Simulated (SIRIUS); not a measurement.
# Co (P6_3/mmc) in SIRIUS: reference runs

Reference runs on Co: the cell as given.

All numbers are computed with SIRIUS 7.12.0; they aren't measurements. Logs are shortened: lines on timing, memory, paths and dates and some standing lists are left out, and cuts for length are marked. The log counts tension as positive stress, the text compression.

**1. Starting point**

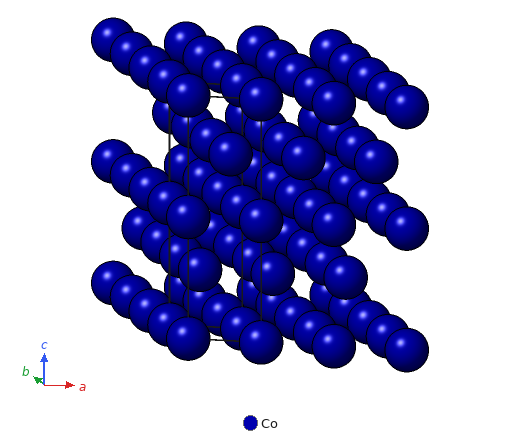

The structure, seen slightly off an axis (cobalt blue).

**2. Single point, PBEsol, collinear spin, ferromagnetic start**

Contents of sirius.json:

```json
{
  "control": {
    "processing_unit": "cpu",
    "std_evp_solver_name": "lapack",
    "gen_evp_solver_name": "lapack",
    "verbosity": 2,
    "print_forces": true,
    "ortho_rf": true,
    "use_second_variation": true,
    "rmt_max": 3.0,
    "num_bands_to_print": 24,
    "save_wf": true
  },
  "parameters": {
    "electronic_structure_method": "full_potential_lapwlo",
    "xc_functionals": ["XC_GGA_X_PBE_SOL", "XC_GGA_C_PBE_SOL"],
    "core_relativity": "dirac",
    "valence_relativity": "iora",
    "num_fv_states": 59,
    "smearing": "fermi_dirac",
    "smearing_width": 0.0018374661,
    "pw_cutoff": 20,
    "gk_cutoff": 3.91,
    "lmax_apw": 10,
    "lmax_rho": 8,
    "lmax_pot": 8,
    "num_mag_dims": 1,
    "auto_rmt": 0,
    "ngridk": [12, 12, 4],
    "shiftk": [0, 0, 0],
    "num_dft_iter": 80,
    "energy_tol": 1e-07,
    "density_tol": 1e-05,
    "use_symmetry": true
  },
  "settings": {"tol_ne": 1e-10},
  "iterative_solver": {"type": "exact"},
  "mixer": {"type": "anderson", "beta": 0.4, "max_history": 8},
  "unit_cell": {
    "lattice_vectors": [[4.6686851399, 0.0, 0.0], [-2.33434257, 4.0431999334, 0.0], [0.0, 0.0, 15.2845467139]],
    "atom_types": ["Co"],
    "atom_files": {"Co": "Co.json"},
    "atoms": {
      "Co": [
        [0.6666666667, 0.3333333333, 0.75, 0.0, 0.0, 2.0],
        [0.0, 0.0, 0.5, 0.0, 0.0, 2.0],
        [0.3333333333, 0.6666666667, 0.25, 0.0, 0.0, 2.0],
        [0.0, 0.0, 0.0, 0.0, 0.0, 2.0]
      ]
    }
  }
}
```

Contents of Co.json:

```json
{
  "name": "cobalt",
  "symbol": "Co",
  "number": 27,
  "mass": 58.933195,
  "rmin": 1e-06,
  "rmt": 2.25,
  "nrmt": 800,
  "rinf": 15.25,
  "core": "1s2s2p",
  "valence": [
    {"basis": [{"enu": 0.12, "dme": 0, "n": 0, "auto": 0}, {"enu": 0.12, "dme": 1, "n": 0, "auto": 0}]},
    {"l": 0, "n": 1, "basis": [{"enu": 0.22, "dme": 0, "n": 0, "auto": 0}]},
    {"l": 1, "n": 2, "basis": [{"enu": 0.22, "dme": 0, "n": 0, "auto": 0}]},
    {"l": 2, "n": 3, "basis": [{"enu": 0.2182, "dme": 0, "n": 0, "auto": 0}]},
    {"l": 3, "n": 4, "basis": [{"enu": 0.22, "dme": 0, "n": 0, "auto": 0}]}
  ],
  "lo": [
    {"l": 0, "basis": [{"enu": 0.22, "dme": 0, "n": 0, "auto": 0}, {"enu": 0.22, "dme": 1, "n": 0, "auto": 0}]},
    {
      "l": 0,
      "basis": [{"enu": -3.3075, "dme": 0, "n": 3, "auto": 1}, {"enu": -3.3075, "dme": 1, "n": 3, "auto": 1}]
    },
    {
      "l": 0,
      "basis": [{"enu": -3.3075, "dme": 1, "n": 3, "auto": 1}, {"enu": 0.22, "dme": 0, "n": 0, "auto": 0}]
    },
    {"l": 0, "basis": [{"enu": 0.22, "dme": 0, "n": 0, "auto": 0}, {"enu": 3.3805, "dme": 0, "n": 0, "auto": 0}]},
    {"l": 1, "basis": [{"enu": 0.22, "dme": 0, "n": 0, "auto": 0}, {"enu": 0.22, "dme": 1, "n": 0, "auto": 0}]},
    {
      "l": 1,
      "basis": [{"enu": -1.9771, "dme": 0, "n": 3, "auto": 1}, {"enu": -1.9771, "dme": 1, "n": 3, "auto": 1}]
    },
    {
      "l": 1,
      "basis": [{"enu": -1.9771, "dme": 1, "n": 3, "auto": 1}, {"enu": 0.22, "dme": 0, "n": 0, "auto": 0}]
    },
    {"l": 1, "basis": [{"enu": 0.22, "dme": 0, "n": 0, "auto": 0}, {"enu": 3.8546, "dme": 0, "n": 0, "auto": 0}]},
    {
      "l": 2,
      "basis": [{"enu": 0.2182, "dme": 0, "n": 0, "auto": 0}, {"enu": 0.2182, "dme": 1, "n": 0, "auto": 0}]
    },
    {
      "l": 2,
      "basis": [{"enu": 0.2182, "dme": 1, "n": 0, "auto": 0}, {"enu": 0.2182, "dme": 2, "n": 0, "auto": 0}]
    },
    {
      "l": 2,
      "basis": [{"enu": 0.2182, "dme": 0, "n": 0, "auto": 0}, {"enu": 3.2996, "dme": 0, "n": 0, "auto": 0}]
    },
    {"l": 3, "basis": [{"enu": 0.22, "dme": 0, "n": 0, "auto": 0}, {"enu": 0.22, "dme": 1, "n": 0, "auto": 0}]},
    {"l": 3, "basis": [{"enu": 0.22, "dme": 0, "n": 0, "auto": 0}, {"enu": 3.657, "dme": 0, "n": 0, "auto": 0}]}
  ],
  "free_atom": [... radial grid and density of the free atom, the start of the SCF ...]
}
```

Contents of sirius_start.json:

```json
{
  "control": {
    "processing_unit": "cpu",
    "std_evp_solver_name": "lapack",
    "gen_evp_solver_name": "lapack",
    "verbosity": 1,
    "print_forces": false,
    "ortho_rf": true,
    "use_second_variation": true,
    "rmt_max": 3.0,
    "num_bands_to_print": 24,
    "save_wf": false
  },
  "parameters": {
    "electronic_structure_method": "full_potential_lapwlo",
    "xc_functionals": ["XC_LDA_X", "XC_LDA_C_PW"],
    "core_relativity": "dirac",
    "valence_relativity": "iora",
    "num_fv_states": 59,
    "smearing": "fermi_dirac",
    "smearing_width": 0.0055123983,
    "pw_cutoff": 20,
    "gk_cutoff": 3.13,
    "lmax_apw": 10,
    "lmax_rho": 8,
    "lmax_pot": 8,
    "num_mag_dims": 1,
    "auto_rmt": 0,
    "ngridk": [5, 5, 2],
    "shiftk": [0, 0, 0],
    "num_dft_iter": 30,
    "energy_tol": 0.01,
    "density_tol": 0.05,
    "use_symmetry": true
  },
  "settings": {"tol_ne": 1e-10},
  "iterative_solver": {"type": "exact"},
  "mixer": {"type": "anderson", "beta": 0.4, "max_history": 8},
  "unit_cell": {
    "lattice_vectors": [[4.6686851399, 0.0, 0.0], [-2.33434257, 4.0431999334, 0.0], [0.0, 0.0, 15.2845467139]],
    "atom_types": ["Co"],
    "atom_files": {"Co": "Co.json"},
    "atoms": {
      "Co": [
        [0.6666666667, 0.3333333333, 0.75, 0.0, 0.0, 2.0],
        [0.0, 0.0, 0.5, 0.0, 0.0, 2.0],
        [0.3333333333, 0.6666666667, 0.25, 0.0, 0.0, 2.0],
        [0.0, 0.0, 0.0, 0.0, 0.0, 2.0]
      ]
    }
  }
}
```

Potentials or basis: all-electron FP-LAPW, apw+lo standard.

Run with:

```
OMP_NUM_THREADS=2 sirius.scf --input=sirius_start.json --output=start.json
OMP_NUM_THREADS=2 sirius.scf --input=sirius.json --output=output.json --task=1
```

The log of the run:

```text
[info] SIRIUS version : 7.12.0
[info] number of MPI ranks           : 1
[info] MPI grid                      : 1 1
[info] maximum number of OMP threads : 2
[fft] FFT context for density and potential
[fft] =====================================
[fft]   plane wave cutoff                     : 20
[fft]   grid size                             : 32 32 100   total : 102400
[fft]   grid limits                           : -15 16   -15 16   -49 50
[fft]   number of G-vectors within the cutoff : 38923
[fft]   number of G-shells                    : 2060
[fft] FFT context for coarse grid
[fft] =====================================
[fft]   plane wave cutoff                     : 7.82
[fft]   grid size                             : 15 15 45   total : 10125
[fft]   grid limits                           : -7 7   -7 7   -22 22
[fft]   number of G-vectors within the cutoff : 2325
[fft]   number of G-shells                    : 169
[unit cell] lattice vectors
[unit cell]   a1 :       4.6686851399      0.0000000000      0.0000000000
[unit cell]   a2 :      -2.3343425700      4.0431999334      0.0000000000
[unit cell]   a3 :       0.0000000000      0.0000000000     15.2845467139
[unit cell] reciprocal lattice vectors
[unit cell]   b1 :       1.3458147463      0.7770065061     -0.0000000000
[unit cell]   b2 :       0.0000000000      1.5540130121      0.0000000000
[unit cell]   b3 :       0.0000000000     -0.0000000000      0.4110809058
[unit cell] unit cell volume :       288.51763710 [a.u.^3]
[unit cell] 1/sqrt(omega)    :         0.05887268
[unit cell] MT volume        :       190.85175371 (66.15%)
[unit cell] IT volume        :        97.66588340 (33.85%)
[unit cell] number of atom types : 1
[unit cell] type id : 0 symbol : Co mt_radius :   2.250000 num_atoms : 4
[unit cell] total number of atoms : 4
[unit cell] number of symmetry classes : 2
[unit cell] atom id  type id  class id             position                      vector_field
[unit cell] ------------------------------------------------------------------------------------------
[unit cell]      0        0        0      0.66667   0.33333   0.75000      0.00000   0.00000   2.00000
[unit cell]      1        0        1      0.00000   0.00000   0.50000      0.00000   0.00000   2.00000
[unit cell]      2        0        0      0.33333   0.66667   0.25000      0.00000   0.00000   2.00000
[unit cell]      3        0        1      0.00000   0.00000   0.00000      0.00000   0.00000   2.00000
[unit cell] atom id         position (Cartesian, a.u.)
[... 350 lines left out ...]
[diagonalize]            -3.128709   -3.128709   -3.125460   -3.125460   -1.791227   -1.791227   -1.789468   -1.789468   -1.785499   -1.785498   -1.784680   -1.784679   -1.781945   -1.781944   -1.781058   -1.781058    0.186474    0.186474    0.189457    0.189471    0.210207    0.210207    0.246189    0.246195
[diagonalize] ik:   54   -3.199779   -3.199779   -3.197800   -3.197800   -1.858965   -1.858965   -1.858735   -1.858735   -1.854967   -1.854967   -1.854684   -1.854683   -1.852548   -1.852548   -1.850970   -1.850970    0.150585    0.150588    0.155483    0.155484    0.180175    0.180181    0.180858    0.180875
[diagonalize]            -3.128810   -3.128810   -3.125540   -3.125540   -1.790124   -1.790124   -1.789067   -1.789066   -1.785595   -1.785595   -1.784750   -1.784750   -1.782054   -1.782054   -1.780974   -1.780973    0.178387    0.178390    0.199634    0.199634    0.225149    0.225151    0.225929    0.225953
[diagonalize] ik:   55   -3.199621   -3.199621   -3.197690   -3.197690   -1.859199   -1.859199   -1.858558   -1.858558   -1.855875   -1.855874   -1.855086   -1.855086   -1.852826   -1.852825   -1.851276   -1.851275    0.156233    0.156236    0.162730    0.162731    0.173678    0.173693    0.186373    0.186374
[diagonalize]            -3.128651   -3.128651   -3.125413   -3.125413   -1.790246   -1.790246   -1.788995   -1.788995   -1.786673   -1.786672   -1.784897   -1.784897   -1.782501   -1.782499   -1.781344   -1.781344    0.199209    0.199209    0.202550    0.202554    0.218534    0.218548    0.229325    0.229327
[diagonalize] ik:   56   -3.199563   -3.199563   -3.197650   -3.197650   -1.858675   -1.858675   -1.858162   -1.858162   -1.856619   -1.856619   -1.855772   -1.855772   -1.852873   -1.852873   -1.851429   -1.851429    0.162534    0.162536    0.172148    0.172148    0.175731    0.175762    0.178817    0.178817
[diagonalize]            -3.128593   -3.128593   -3.125367   -3.125367   -1.789255   -1.789255   -1.789240   -1.789240   -1.787461   -1.787461   -1.785234   -1.785234   -1.782695   -1.782695   -1.781535   -1.781535    0.211045    0.211047    0.215556    0.215556    0.216206    0.216236    0.219461    0.219461
[generate_core_charge_density] atom class : 0
[generate_core_charge_density]   n,l,k : 1 0 1  energy :        -278.13686728
[generate_core_charge_density]   n,l,k : 2 0 1  energy :         -32.41288075
[generate_core_charge_density]   n,l,k : 2 1 1  energy :         -28.05217165
[generate_core_charge_density]   n,l,k : 2 1 2  energy :         -27.50810913
[generate_core_charge_density] atom class : 1
[generate_core_charge_density]   n,l,k : 1 0 1  energy :        -278.13314004
[... 54 lines left out ...]
[find] valence_eval_sum               :     -60.00357107
[find] core_eval_sum                  :   -3148.25506186
[find] kinetic energy                 :    5649.76378975
[find] enuc                           :   -6709.13895630
[find] <rho|V^{XC}>                   :    -306.10000533
[find] <rho|E^{XC}>                   :    -233.82243914
[find] <mag|B^{XC}>                   :      -0.24165863
[find] <rho|V^{H}>                    :   -8551.68075872
[find] smearing (-TS)                 :      -0.00129314
[find] SCF correction                 :      -0.00002683
[find] Total energy                   :   -5569.03801189 (Ha),  -11138.07602377 (Ry)
[find] Free energy (E-TS)             :   -5569.03930502 (Ha),  -11138.07861005 (Ry)
[find] band gap (eV)                  :       0.00000000
[find] Efermi                         :       0.33111091
[find] iteration : 13, RMS (target) : 5.4938e-06 (1.0000e-05) , energy difference (target) : -2.2965e-09 (1.0000e-07)
[find] converged after 14 SCF iterations!
[find] Charges and magnetic moments
[find] --------------------------------------------------------------------------------
[find] atom      charge    core leakage                 moment                |moment|
[find] --------------------------------------------------------------------------------
[find]    0   25.970380    1.205407e-12  [  0.00000,   0.00000,   1.68696]    1.686963
[find]    1   25.974181    1.272374e-12  [  0.00000,   0.00000,   1.66821]    1.668206
[find]    2   25.970380    1.205407e-12  [  0.00000,   0.00000,   1.68696]    1.686963
[find]    3   25.974181    1.272374e-12  [  0.00000,   0.00000,   1.66821]    1.668206
[find] total core leakage    : 4.95556356e-12
[find] interstitial charge   : 4.110873
[find] interstitial moment   : [  0.00000,   0.00000,  -0.17258], magnitude : 0.172576
[find] total charge          : 107.999995
[find] total moment          : [  0.00000,   0.00000,   6.53776], magnitude : 6.537763
[find] Energy
[find] --------------------------------------------------------------------------------
[find] valence_eval_sum               :     -60.00357107
[find] core_eval_sum                  :   -3148.25506186
[find] kinetic energy                 :    5649.76378975
[find] enuc                           :   -6709.13895630
[find] <rho|V^{XC}>                   :    -306.10000533
[find] <rho|E^{XC}>                   :    -233.82243914
[find] <mag|B^{XC}>                   :      -0.24165863
[find] <rho|V^{H}>                    :   -8551.68075872
[find] smearing (-TS)                 :      -0.00129314
[find] SCF correction                 :      -0.00002683
[find] Total energy                   :   -5569.03801189 (Ha),  -11138.07602377 (Ry)
[find] Free energy (E-TS)             :   -5569.03930502 (Ha),  -11138.07861005 (Ry)
[find] band gap (eV)                  :       0.00000000
[find] Efermi                         :       0.33111091
[ground_state]
[ground_state] ==== total Forces in Ha/bohr =====
[ground_state] atom:    0, force:       0.0000000      0.0000000     -0.0000000
[ground_state] atom:    1, force:       0.0000000      0.0000000      0.0000000
[ground_state] atom:    2, force:      -0.0000000     -0.0000000      0.0000000
[ground_state] atom:    3, force:       0.0000000      0.0000000      0.0000000
[ground_state] ==== contribution from density =====
[ground_state] atom:    0, force:      -0.0000000      0.0000000     -0.0000000
[ground_state] atom:    1, force:       0.0000000      0.0000000      0.0000000
[ground_state] atom:    2, force:      -0.0000000      0.0000000      0.0000000
[ground_state] atom:    3, force:       0.0000000      0.0000000      0.0000000
[ground_state] ==== contribution from Hartree potential =====
[ground_state] atom:    0, force:       0.0000000     -0.0000000      0.0000000
[ground_state] atom:    1, force:       0.0000000      0.0000000      0.0000000
[ground_state] atom:    2, force:      -0.0000000      0.0000000      0.0000000
[ground_state] atom:    3, force:       0.0000000      0.0000000      0.0000000
[ground_state] ==== contribution from IBS =====
[ground_state] atom:    0, force:       0.0000000      0.0000000      0.0000000
[ground_state] atom:    1, force:       0.0000000      0.0000000      0.0000000
[ground_state] atom:    2, force:      -0.0000000     -0.0000000      0.0000000
[ground_state] atom:    3, force:       0.0000000      0.0000000      0.0000000
```

It took 4.8 min on 2 threads of Arm Neoverse V1, shared host; peak memory 1.1 GiB.

Results:

| Item | Value |
| --- | --- |
| Free energy | -151541.2795 eV |
| Band gap on the k mesh | none (metal or under the smearing width) |
| Net moment | 6.54 μB per cell |
| Site moments | Co +1.69, +1.67 μB |
| All electrons inside the program's atomic spheres | Co 25.97 (radii Co 2.25 bohr) |

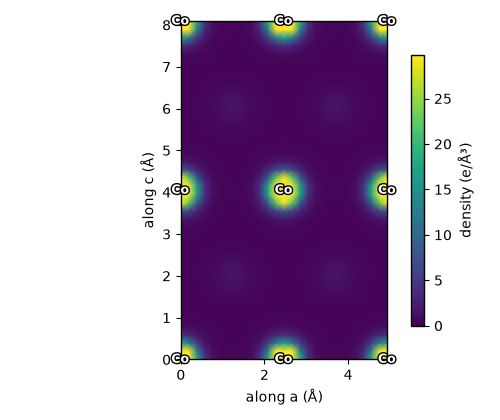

Electron density as the program wrote it (all-electron density) in the ac plane at y = 0.000 (fractional), which holds Co.
